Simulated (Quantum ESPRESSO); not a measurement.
**Energy of BAs along an even scaling of the cell**

System: BAs (F-43m, 2 atoms in the cell).
Method: Kohn-Sham DFT of a periodic cell, rev-vdW-DF2, PseudoDojo 0.4.1 SR PBE standard, no spin polarisation (Quantum ESPRESSO 7.5).

The 7 runs differ only in the geometry, by an even scaling of the cell at fixed fractional positions. The structure derives from an entry of the Crystallography Open Database.

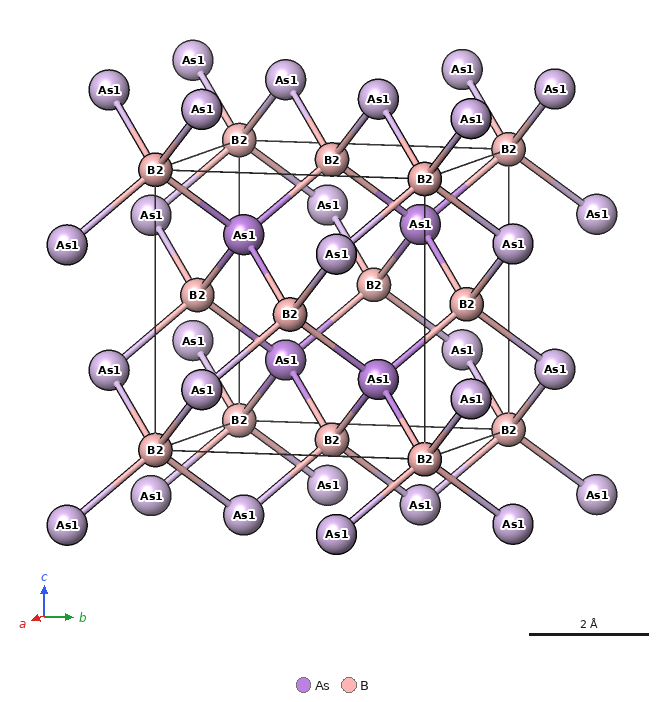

Figure 1. The structure of run 4 (ball-and-stick view of the cell 4 times as large as that of the calculation, set on its symmetry axes, seen slightly off an axis; neighbours outside the cell are drawn fainter; atoms are numbered from 1 in the order of the input).

### Input of run 4
```
&CONTROL
  calculation = 'scf'
  prefix = 'pwscf'
  outdir = './tmp'
  pseudo_dir = './pseudo'
  tprnfor = .true.
  tstress = .true.
  disk_io = 'nowf'
/
&SYSTEM
  ibrav = 0
  nat = 2
  ntyp = 2
  ecutwfc = 84
  nbnd = 15
  input_dft = 'vdw-df2-b86r'
  occupations = 'smearing'
  smearing = 'fd'
  degauss = 0.00367493
/
&ELECTRONS
  conv_thr = 4d-10
  electron_maxstep = 120
  mixing_beta = 0.5
/
ATOMIC_SPECIES
As    74.9216 As.upf
B     10.8100 B.upf
CELL_PARAMETERS angstrom
   0.0000000000    2.3885000000    2.3885000000
   2.3885000000    0.0000000000    2.3885000000
   2.3885000000    2.3885000000    0.0000000000
ATOMIC_POSITIONS crystal
As     0.7500000000    0.7500000000    0.7500000000
B      0.0000000000    0.0000000000    0.0000000000
K_POINTS automatic
10 10 10 0 0 0
```

Command:
```bash
OMP_NUM_THREADS=1 pw.x -in pw.in > pw.out
```

Lattice vectors (Å) and fractional positions of run 4:
```
   0.000000    2.388500    2.388500
   2.388500    0.000000    2.388500
   2.388500    2.388500    0.000000
As  0.750000  0.750000  0.750000
B   0.000000  0.000000  0.000000
```

Run 5 differs from it as follows:
```diff
-   0.0000000000    2.3885000000    2.3885000000
-   2.3885000000    0.0000000000    2.3885000000
-   2.3885000000    2.3885000000    0.0000000000
+   0.0000000000    2.4043183418    2.4043183418
+   2.4043183418    0.0000000000    2.4043183418
+   2.4043183418    2.4043183418    0.0000000000
```

### Results, with one run withheld

| run | volume per atom (Å³) | free energy per atom, from the lowest run given (meV) | pressure (GPa) | gap on the mesh (eV) |
| --- | --- | --- | --- | --- |
| 1 | 12.809 | 29.61 | 10.91 | 1.18 |
| 2 | 13.081 | 14.14 | 7.33 | 1.20 |
| 3 | 13.354 | 4.45 | 4.09 | 1.22 |
| 4 | 13.626 | 0.00 | 1.17 | 1.24 |
| 5 | 13.899 | ? | ? | ? |
| 6 | 14.171 | 4.82 | −3.85 | 1.27 |
| 7 | 14.444 | 13.22 | −6.00 | 1.29 |

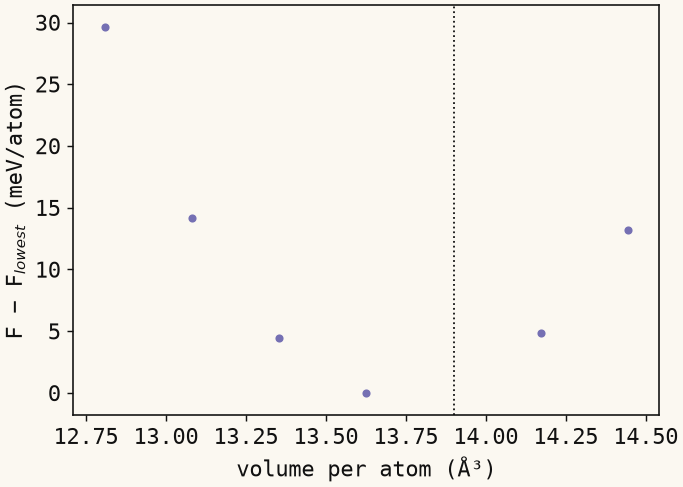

Figure 2. Free energy per atom of the runs given; the dotted line marks run 5.

Fit the runs given and predict run 5.

A cubic polynomial in V^(−2/3) (the Birch–Murnaghan form), fitted to the 6 runs given, misses them by at most 0.01 meV per atom. With x = V^(−2/3) − 0.17585 Å⁻², it reads F = 0.62172 + 1336.8 x + 4.2636e+05 x² + 2.2774e+05 x³ (meV per atom). At run 5 it gives 0.28 meV per atom, and the run itself gives 0.28. The slope of the fit gives a pressure −dF/dV of −1.46 GPa there, and the run prints −1.47 GPa. The fit has its minimum at 13.744 Å³ per atom, where V d²F/dV² gives 134 GPa: the bulk modulus at this level, since symmetry fixes the shape and the positions. The gap on the mesh goes, without turning, from 1.18 eV in run 1 to 1.29 eV in run 7; run 5 has 1.25 eV. These are gaps of this functional on this mesh, which can miss the band edges; they aren't the measured gap.

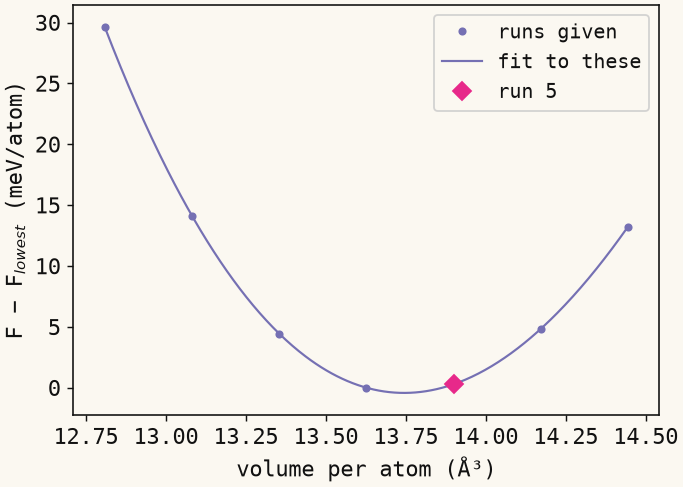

Figure 3. The fit and the withheld run.

### Some lines of the output (run 5)
```
[...]
     unit-cell volume          =     187.5869 (a.u.)^3
     number of k points=    47  Fermi-Dirac smearing, width (Ry)=  0.0037
     total energy              =    -217.75604306 Ry
     total energy              =    -217.77847902 Ry
     total energy              =    -217.77927419 Ry
     total energy              =    -217.77939997 Ry
     total energy              =    -217.77940530 Ry
     total energy              =    -217.77940564 Ry
     total energy              =    -217.77940566 Ry
     the Fermi energy is    11.5082 ev
!    total energy              =    -217.77940566 Ry
     The total energy is F=E-TS. E is the sum of the following terms:
     Computing stress (Cartesian axis) and pressure
          total   stress  (Ry/bohr**3)                   (kbar)     P=      -14.70
```

Notes: Also noted for this run: potentials made for another functional. Points of doubt noted for this run: potentials made for another functional.

Time and hardware: 7 timed runs behind this (rev-vdW-DF2 single point; inputs of 2 atoms) needed 1.8 to 2.3 min of wall time each (median 1.8 min), on one thread of Intel Xeon at 2.7 GHz. The hosts were shared with other jobs, which can slow a run.
